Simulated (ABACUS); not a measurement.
# ScGe (Cmcm) in ABACUS: equation of state

How stiff is ScGe in PBE, and what volume does it want? The cell is scaled to several volumes.

All numbers are computed with ABACUS 3.10.1; they aren't measurements. Logs are shortened: lines on timing, memory, paths and dates and some standing lists are left out, and cuts for length are marked.

**1. Starting point**

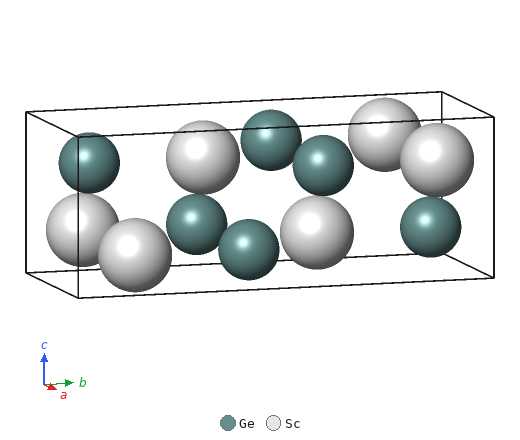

The structure, seen slightly off an axis (germanium teal, scandium white).

The cell comes from a database or a generator and needn't be the stable form of this composition.

**2. Equation of state, PBE, 17.97 Å³/atom (volume scaled by 0.94)**

INPUT reads:

```
INPUT_PARAMETERS
suffix              ScGe
calculation         scf
basis_type          pw
pseudo_dir          ./
symmetry            1
dft_functional      pbe
ecutwfc             79
pseudo_rcut         10
nspin               1
nbands              30
ks_solver           dav
smearing_method     fd
smearing_sigma      0.00367493
scf_thr             1e-08
scf_nmax            100
mixing_type         broyden
mixing_beta         0.7
cal_force           1
cal_stress          1
kpar                4
```

STRU reads:

```
ATOMIC_SPECIES
Ge 72.6300 Ge.upf
Sc 44.9559 Sc.upf

LATTICE_CONSTANT
1.8897261246

LATTICE_VECTORS
1.9639187238 -4.9477292807 0.0000000000
1.9639187238 4.9477292807 0.0000000000
0.0000000000 0.0000000000 3.6978929011

ATOMIC_POSITIONS
Direct

Ge
0.0
2
0.4104928300 0.5895071700 0.7500000000 1 1 1
0.5895071700 0.4104928300 0.2500000000 1 1 1

Sc
0.0
2
0.1369907300 0.8630092700 0.7500000000 1 1 1
0.8630092700 0.1369907300 0.2500000000 1 1 1
```

KPT reads:

```
K_POINTS
0
Gamma
7 7 7 0 0 0
```

Potentials or basis: PseudoDojo NC SR 0.4.1 PBE standard, plane waves.

Command:

```bash
> OMP_NUM_THREADS=1 mpirun -np 4 abacus > log
```

running log:

```text
ABACUS v3.10.1

               Atomic-orbital Based Ab-initio Computation at UStc

 ------------------------------------------------------------------------------------

 READING GENERAL INFORMATION
                           global_out_dir = OUT.ScGe/
                           global_in_card = INPUT
                               pseudo_dir = ./
                              orbital_dir =
                                    DSIZE = 4
                                    GSIZE = 1

 READING UNITCELL INFORMATION
                                    ntype = 2
                  lattice constant (Bohr) = 1.88973
              lattice constant (Angstrom) = 1

 READING ATOM TYPE 1
                               atom label = Ge
                      L=0, number of zeta = 1
                      L=1, number of zeta = 1
                      L=2, number of zeta = 1
             number of atom for this type = 2

 READING ATOM TYPE 2
                               atom label = Sc
                      L=0, number of zeta = 1
                      L=1, number of zeta = 1
                      L=2, number of zeta = 1
             number of atom for this type = 2

                        TOTAL ATOM NUMBER = 4
DIRECT COORDINATES
    atom                   x                   y                   z     mag                  vx                  vy                  vz
taud_Ge1            0.4104928300        0.5895071700        0.7500000000  0.0000        0.0000000000        0.0000000000        0.0000000000
taud_Ge2            0.5895071700        0.4104928300        0.2500000000  0.0000        0.0000000000        0.0000000000        0.0000000000
taud_Sc1            0.1369907300        0.8630092700        0.7500000000  0.0000        0.0000000000        0.0000000000        0.0000000000
taud_Sc2            0.8630092700        0.1369907300        0.2500000000  0.0000        0.0000000000        0.0000000000        0.0000000000

                          Volume (Bohr^3) = 484.965
                             Volume (A^3) = 71.8643

 Lattice vectors: (Cartesian coordinate: in unit of a_0)
             +1.96392            -4.94773                  +0
             +1.96392            +4.94773                  +0
                   +0                  +0            +3.69789
 Reciprocal vectors: (Cartesian coordinate: in unit of 2 pi/a_0)
            +0.254593           -0.101056                  +0
            +0.254593           +0.101056                  -0
                   -0                  -0           +0.270424
 The esolver type has been set to : ksdft_pw

                PAO radial cut off (Bohr) = 10

 Read in pseudopotential file is Ge.upf
                     pseudopotential type = NC
          exchange-correlation functional = PBE
                 nonlocal core correction = 1
                        valence electrons = 14
                                     lmax = 2
                           number of zeta = 3
                     number of projectors = 6
                           L of projector = 0
[... 5 lines left out ...]
                PAO radial cut off (Bohr) = 10

 Read in pseudopotential file is Sc.upf
                     pseudopotential type = NC
          exchange-correlation functional = PBE
                 nonlocal core correction = 1
                        valence electrons = 11
                                     lmax = 2
                           number of zeta = 4
                     number of projectors = 6
                           L of projector = 0
                           L of projector = 0
                           L of projector = 1
                           L of projector = 1
                           L of projector = 2
                           L of projector = 2
     initial pseudo atomic orbital number = 38

 SETUP THE ELECTRONS NUMBER
            electron number of element Ge = 14
      total electron number of element Ge = 28
            electron number of element Sc = 11
      total electron number of element Sc = 22
            AUTOSET number of electrons:  = 50
                           occupied bands = 25
                                   NBANDS = 30
                                   NLOCAL = 36

%%%%%%%%%%%%%%%%%%%%%%%%%%%%%%%%%%%%%%%%%%%%%%%%%%%%%%%%%%%%%%%%%%%%%%%%%%%%%%%%%%%%%%%%%%%%%%%%%%%%%%%%%%
 Warning: the number of valence electrons in pseudopotential > 4 for Ge: [Ar] 3d10 4s2 4p2
 Warning: the number of valence electrons in pseudopotential > 3 for Sc: [Ar] 3d1 4s2
 Pseudopotentials with additional electrons can yield (more) accurate outcomes, but may be less efficient.
 If you're confident that your chosen pseudopotential is appropriate, you can safely ignore this warning.
%%%%%%%%%%%%%%%%%%%%%%%%%%%%%%%%%%%%%%%%%%%%%%%%%%%%%%%%%%%%%%%%%%%%%%%%%%%%%%%%%%%%%%%%%%%%%%%%%%%%%%%%%%

 SETUP THE PLANE WAVE BASIS
 energy cutoff for charge/potential (unit:Ry) = 316
            fft grid for charge/potential = [ 60, 60, 40 ]
                        fft grid division = [ 1, 1, 1 ]
        big fft grid for charge/potential = [ 60, 60, 40 ]
                                     nbxx = 144000
                                     nrxx = 144000

 SETUP PLANE WAVES FOR CHARGE/POTENTIAL
                    number of plane waves = 45991
                         number of sticks = 1745

 PARALLEL PW FOR CHARGE/POTENTIAL
     PROC   COLUMNS(POT)             PW
        1           1745          45991
 --------------- sum -------------------
        1           1745          45991
                            number of |g| = 6268
                                  max |g| = 28.5798
                                  min |g| = 0

----------- Double Check Mixing Parameters Begin ------------
mixing_type: broyden
[... 26 lines left out ...]
                       LATTICE CONSTANT A = 3.92784
                                B/A RATIO = 2.51931
                                C/A RATIO = 0.941458
Original cell was already a primitive cell.
                        ROTATION MATRICES = 8
              PURE POINT GROUP OPERATIONS = 4
                   SPACE GROUP OPERATIONS = 8
                                       C2 = 1
                                       C3 = 0
                                       C4 = 0
                                       C6 = 0
                                       S1 = 1
                                       S3 = 0
                                       S4 = 0
                                       S6 = 0
                              POINT GROUP = C_2h
                                       C2 = 3
                                       C3 = 0
                                       C4 = 0
                                       C6 = 0
                                       S1 = 3
                                       S3 = 0
                                       S4 = 0
                                       S6 = 0
               POINT GROUP IN SPACE GROUP = D_2h

 SETUP K-POINTS
                                    nspin = 1
                   Input type of k points = Monkhorst-Pack(Gamma)
                                   nkstot = 343
                       right hand lattice = 1
(for reciprocal lattice: )
                             BRAVAIS TYPE = 11
                     BRAVAIS LATTICE NAME = 11. Orthorhombic C (base-centered)
                                    ibrav = 11
                       right hand lattice = 1
(for k-lattice: )
                             BRAVAIS TYPE = 11
                     BRAVAIS LATTICE NAME = 11. Orthorhombic C (base-centered)
                                    ibrav = 11
                       right hand lattice = 1
                        ROTATION MATRICES = 8
                               nkstot_ibz = 64
K-POINTS REDUCTION ACCORDING TO SYMMETRY
     IBZ    DIRECT_X    DIRECT_Y    DIRECT_Z  WEIGHT  ibz2bz
       1  0.00000000  0.00000000  0.00000000  0.0029       0
       2  0.14285714  0.00000000  0.00000000  0.0117       1
       3  0.28571429  0.00000000  0.00000000  0.0117       2
       4  0.42857143  0.00000000  0.00000000  0.0117       3
       5  0.14285714  0.14285714  0.00000000  0.0058       8
       6  0.28571429  0.14285714  0.00000000  0.0117       9
[... 22 lines left out ...]
      29 -0.28571429  0.42857143  0.14285714  0.0233      67
      30 -0.28571429  0.28571429  0.14285714  0.0117      68
[... 34 further k points ...]

                               nkstot now = 64
[... K-POINTS DIRECT COORDINATES: 64 rows ...]

           k-point number in this process = 16
       minimum distributed K point number = 16
[... stars of the k points ...]

[... K-POINTS CARTESIAN COORDINATES: 16 rows ...]

[... K-POINTS DIRECT COORDINATES: 16 rows ...]

 SETUP PLANE WAVES FOR WAVE FUNCTIONS
     energy cutoff for wavefunc (unit:Ry) = 79
              fft grid for wave functions = [ 60, 60, 40 ]
                    number of plane waves = 7335
                         number of sticks = 519

 PARALLEL PW FOR WAVE FUNCTIONS
     PROC   COLUMNS(POT)             PW
        1            519           7335
 --------------- sum -------------------
        1            519           7335

 SETUP NONLOCAL PSEUDOPOTENTIALS IN PLANE WAVE BASIS
 Ge non-local projectors:
 projector 1 L=0
 projector 2 L=0
 projector 3 L=1
 projector 4 L=1
 projector 5 L=2
 projector 6 L=2
 Sc non-local projectors:
 projector 1 L=0
 projector 2 L=0
 projector 3 L=1
 projector 4 L=1
 projector 5 L=2
 projector 6 L=2
      TOTAL NUMBER OF NONLOCAL PROJECTORS = 72

 Init Non-Local PseudoPotential table :
 Init Non-Local-Pseudopotential done.

                                     npwx = 5774

 Make real space PAO into reciprocal space.
       max mesh points in Pseudopotential = 1001
     dq(describe PAO in reciprocal space) = 0.01
                                    max q = 1071

 number of pseudo atomic orbitals for Ge is 3
WARNING: norm of atomic wavefunction # 3 of atomic type Ge is 0.999795, renormalized

 number of pseudo atomic orbitals for Sc is 4
WARNING: norm of atomic wavefunction # 3 of atomic type Sc is 0.999925, renormalized
WARNING: norm of atomic wavefunction # 4 of atomic type Sc is 0.999377, renormalized

 -------------------------------------------
 SELF-CONSISTENT
 -------------------------------------------
                                 init_chg = atomic

 PW ALGORITHM --------------- ION=   1  ELEC=   1--------------------------------

 Notice: Threshold on eigenvalues was too large.
 hsover_error=0.5 > DRHO=0.0538516
 Origin diag ethr = 0.01
 New diag ethr = 0.000107703

 Density error is 0.053725826158
                          Error Threshold = 0.000107703276143
----------------------------------------------------------
     Energy           Rydberg                 eV
----------------------------------------------------------
 E_KohnSham     -551.0851555627      -7497.8981988685
 E_Harris       -553.1746660042      -7526.3274469038
 E_Fermi        0.9781202405         13.3080086006
----------------------------------------------------------
[... 63 lines left out ...]
 Density error is 7.10338704603e-09
                          Error Threshold = 1.28165714881e-10
----------------------------------------------------------
     Energy           Rydberg                 eV
----------------------------------------------------------
 E_KohnSham     -551.0986511084      -7498.0818151877
 E_KS(sigma->0) -551.0979919254      -7498.0728465429
 E_Harris       -551.0985164289      -7498.0799827792
 E_band         -30.7676667542       -418.6155820221
 E_one_elec     -204.2947181800      -2779.5722385515
 E_Hartree      132.6099221518       1804.2505526015
 E_xc           -120.1274213143      -1634.4174159209
 E_Ewald        -359.2851154000      -4888.3247760271
 E_entropy(-TS) -0.0013183660        -0.0179372897
 E_descf        0.0000000000         0.0000000000
 E_exx          0.0000000000         0.0000000000
 E_Fermi        0.9638518831         13.1138776381
----------------------------------------------------------

 charge density convergence is achieved
 final etot is -7498.0818152 eV
 EFERMI = 13.113877638 eV

 STATE ENERGY(eV) AND OCCUPATIONS    NSPIN == 1
 1/16 kpoint (Cartesian) = 0.0000 0.0000 0.0000 (5755 pws)
       1       -36.0961     0.00583090
       2       -36.0583     0.00583090
       3       -14.8846     0.00583090
       4       -14.7807     0.00583090
       5       -14.7503     0.00583090
       6       -14.7482     0.00583090
[... 182 lines left out ...]
      29        15.2093    1.46815e-20
      30        15.4530    1.12230e-22

[... levels at 10 further k points ...]

------------------------------------------------------------------------------------------
 TOTAL-FORCE (eV/Angstrom)
------------------------------------------------------------------------------------------
                       Ge1         0.0000000000         0.1023758800         0.0000000000
                       Ge2         0.0000000000        -0.1023758800         0.0000000000
                       Sc1         0.0000000000        -0.0305184698         0.0000000000
                       Sc2         0.0000000000         0.0305184698         0.0000000000
------------------------------------------------------------------------------------------

----------------------------------------------------------------
 TOTAL-STRESS (KBAR)
----------------------------------------------------------------
        74.4656766873         0.0000000000         0.0000000000
        -0.0000000000        74.7206504787        -0.0000000000
         0.0000000000        -0.0000000000        80.6923210326
----------------------------------------------------------------
 TOTAL-PRESSURE: 76.626216 KBAR

 --------------------------------------------
 !FINAL_ETOT_IS -7498.0818151876810589 eV
 --------------------------------------------
```

Run time: 37 s. Hardware: 4 MPI ranks of AMD EPYC 9R45 (Zen 5), shared host; peak memory 0.72 GiB.

Results:

| Item | Value |
| --- | --- |
| Free energy | -7498.0818 eV |
| Pressure | 7.7 GPa |
| Largest force | 0.102 eV/Å |
| Band gap on the k mesh | none (metal or under the smearing width) |

Caveat: there are fewer bands than atomic start orbitals, so a level may be missed at k points of high symmetry.

**3. Equation of state, PBE, 18.35 Å³/atom (volume scaled by 0.96)**

INPUT is that of step 2.

Changes to STRU since step 2:

```diff
@@ -8,5 +8,5 @@
 LATTICE_VECTORS
-1.9639187238 -4.9477292807 0.0000000000
-1.9639187238 4.9477292807 0.0000000000
-0.0000000000 0.0000000000 3.6978929011
+1.9777495931 -4.9825735927 0.0000000000
+1.9777495931 4.9825735927 0.0000000000
+0.0000000000 0.0000000000 3.7239352584
```

KPT is that of step 2.

Potentials or basis: PseudoDojo NC SR 0.4.1 PBE standard, plane waves.

Command:

```bash
> OMP_NUM_THREADS=1 mpirun -np 4 abacus > log
```

Run time: 38 s. Hardware: 4 MPI ranks of AMD EPYC 9R45 (Zen 5), shared host; peak memory 0.72 GiB.

It converged, with:

```
Free energy            : -7498.1433 eV
Pressure               : 5.2 GPa
Largest force          : 0.096 eV/Å
Band gap on the k mesh : none (metal or under the smearing width)
```

Caveat: there are fewer bands than atomic start orbitals, so a level may be missed at k points of high symmetry.

**4. Equation of state, PBE, 18.73 Å³/atom (volume scaled by 0.98)**

INPUT is that of step 3.

Changes to STRU since step 3:

```diff
@@ -8,5 +8,5 @@
 LATTICE_VECTORS
-1.9777495931 -4.9825735927 0.0000000000
-1.9777495931 4.9825735927 0.0000000000
-0.0000000000 0.0000000000 3.7239352584
+1.9913896765 -5.0169372551 0.0000000000
+1.9913896765 5.0169372551 0.0000000000
+0.0000000000 0.0000000000 3.7496183821
```

KPT is that of step 3.

Command:

```bash
> OMP_NUM_THREADS=1 mpirun -np 4 abacus > log
```

It took 40 s on 4 MPI ranks of AMD EPYC 9R45 (Zen 5), shared host; peak memory 0.68 GiB.

Results (log left out):

```yaml
Free_energy: -7498.1827 eV
Pressure: 3.0 GPa
Largest_force: 0.091 eV/Å
Band_gap_on_the_k_mesh: none (metal or under the smearing width)
```

Caveat: there are fewer bands than atomic start orbitals, so a level may be missed at k points of high symmetry.

**5. Equation of state, PBE, 19.11 Å³/atom**

INPUT is that of step 4.

Changes to STRU since step 4:

```diff
@@ -8,5 +8,5 @@
 LATTICE_VECTORS
-1.9913896765 -5.0169372551 0.0000000000
-1.9913896765 5.0169372551 0.0000000000
-0.0000000000 0.0000000000 3.7496183821
+2.0048454203 -5.0508365081 0.0000000000
+2.0048454203 5.0508365081 0.0000000000
+0.0000000000 0.0000000000 3.7749544100
```

KPT is that of step 4.

Command:

```bash
> OMP_NUM_THREADS=1 mpirun -np 4 abacus > log
```

Wall time 39 s (4 MPI ranks of AMD EPYC 9R45 (Zen 5), shared host); peak memory 0.76 GiB.

Results (log left out):

- Free energy: -7498.2020 eV
- Pressure: 1.0 GPa
- Largest force: 0.087 eV/Å
- Band gap on the k mesh: none (metal or under the smearing width)

Caveat: there are fewer bands than atomic start orbitals, so a level may be missed at k points of high symmetry.

(Continued in part 2 of 2.)
